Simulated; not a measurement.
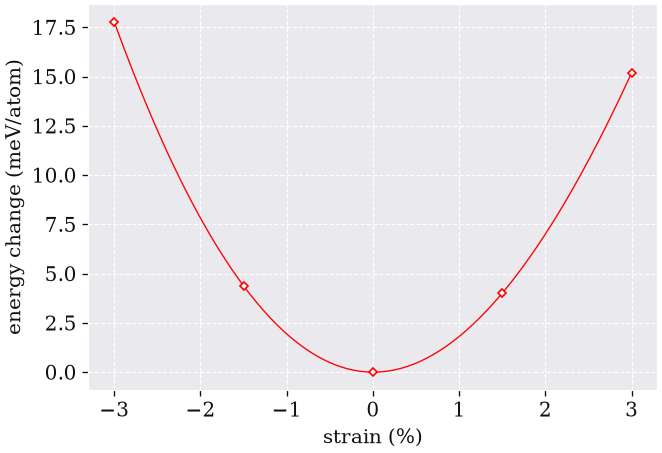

The figure shows the energy change against strain.

Computed with an electronic-structure code: energy, stress and cell of a relaxed crystal along a series of strains, atoms and what the cell freedom names relaxed within the symmetry; stress is positive in compression; plane waves with PAW datasets, Γ-centred k mesh; energies extrapolated to zero smearing. Level: PBEsol, no spin polarisation.

For which of these solids was it computed?
A. TiSi, Cmmm (No. 65), 14.1 Å³/atom, strain kind biaxial ab
B. MoS₂, R3m (No. 160), 17.9 Å³/atom, strain kind shear ca
C. SiGe, P6_3mc (No. 186), 21.2 Å³/atom, strain kind uniaxial c

Answer. A, TiSi: energy change from 0.00 meV/atom to 17.78 meV/atom. The others give: SiGe, energy change from 0.00 meV/atom to 11.42 meV/atom; MoS₂, energy change from 0.00 meV/atom to 1.95 meV/atom.

For SiGe, limits of the calculation: a crossing between the sampled k points may be missed.

For TiSi, limits of the calculation: given cell holds a small stress on this mesh.

Timing: 18 timed runs behind this (inputs of 4 to 9 atoms) needed 4.5 s to 3.4 min of wall time each (median 44 s), on 1 to 2 threads of various AMD EPYC, Arm Neoverse and Intel Xeon processors. The hosts were shared, so the times are rough. The program was a development build.
